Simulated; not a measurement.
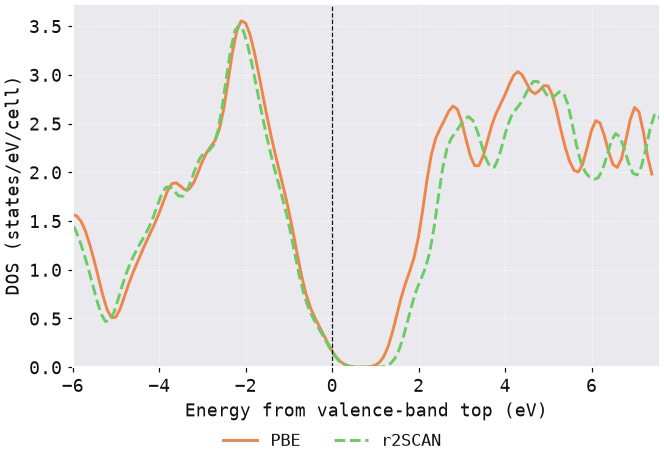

Total densities of states of wurtzite GaP, space group P6_3mc (No. 186), 4 atoms in the cell (a = 3.842 Å, c = 6.333 Å (hexagonal axes)), by two methods on the same cell. The DOS curves are built from the levels of the k mesh with Gaussians 0.55 eV wide, which also blur the band edges; ripples of that width can come from the mesh. Each is counted from its own valence-band top.

Question: How do the methods compare?

Answer: PBE gives a gap of 1.37 eV and r2SCAN gives a gap of 1.74 eV.

Settings. PBE: built-in PAW, no spin polarisation, no spin-orbit coupling, 8×8×4 k mesh, 420 eV cutoff, Fermi-Dirac smearing of 0.05 eV. r2SCAN: built-in PAW, no spin polarisation, no spin-orbit coupling, 8×8×4 k mesh, 500 eV cutoff, Fermi-Dirac smearing of 0.05 eV.

Gaps are the smallest over all k points computed. LDA, GGA and most meta-GGA functionals understate gaps. The usual form of GaP is zincblende. r2SCAN: the PAW data sets were made with another functional.

Wall-clock times with 4 atoms in the input: r2SCAN band structure, 14 s on 2 threads of Intel Xeon at 2.7 GHz; PBE band structure, 24 s on 2 threads of AMD EPYC (Zen 3). Each time covers all that its run computed. The hosts were shared with other jobs. The program was a development build.
